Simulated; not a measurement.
System: MgAu, space group Pm-3m (No. 221).

Structure:
```
Mg Au
1.0
     3.25900    0.00000    0.00000
     0.00000    3.25900    0.00000
     0.00000    0.00000    3.25900
Mg Au
1 1
Direct
  0.50000 0.50000 0.50000
  0.00000 0.00000 0.00000
```

Calculation: periodic Kohn-Sham DFT of a crystal at fixed atoms, scaled to the stated factor times the given cell, energy less spherical unpolarised free atoms. Level: LDA, no spin-orbit coupling.

- method: all-electron LAPW
- relativity: scalar
- k mesh: 13×13×13
- occupations: Fermi–Dirac
- smearing width: 0.05 eV
- basis error target: 0.25 (meV/atom)
- nucleus: Gaussian

V(given) is 17.31 Å³/atom.

Describe the result: the energy less free atoms against V/V(given). The V/V(given) takes the values 0.94, 0.96, 0.98, 0.99, 1.01, 1.02, 1.04, 1.06.

A third-order Birch–Murnaghan fit gives V0 = 16.67 Å³/atom, B0 = 102 GPa and B′ = 4.8. The energy less free atoms is −3.7472 eV/atom at V/V(given) 0.94 and −3.7059 eV/atom at 1.06; the lowest computed point is at V/V(given) 0.96 (−3.7504 eV/atom), and no other minimum shows.

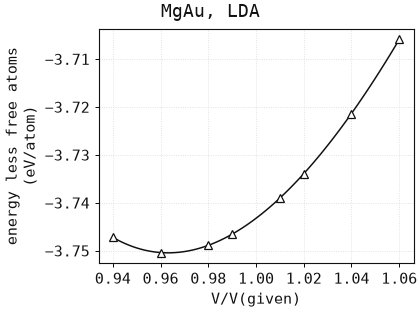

Caveats: no spin-orbit coupling on heavy atoms.

Time and hardware: 8 timed runs behind this (inputs of 2 atoms) needed 34 to 39 s of wall time each (median 38 s), on one thread of Arm Neoverse V2. Launch command: `dft run input.yaml --threads 1 --pin off --max-ram 3072MiB --backend cpu --events-out ev --progress --plain --runs-dir out`. The hosts were shared, so the times are rough. The program was a development build.
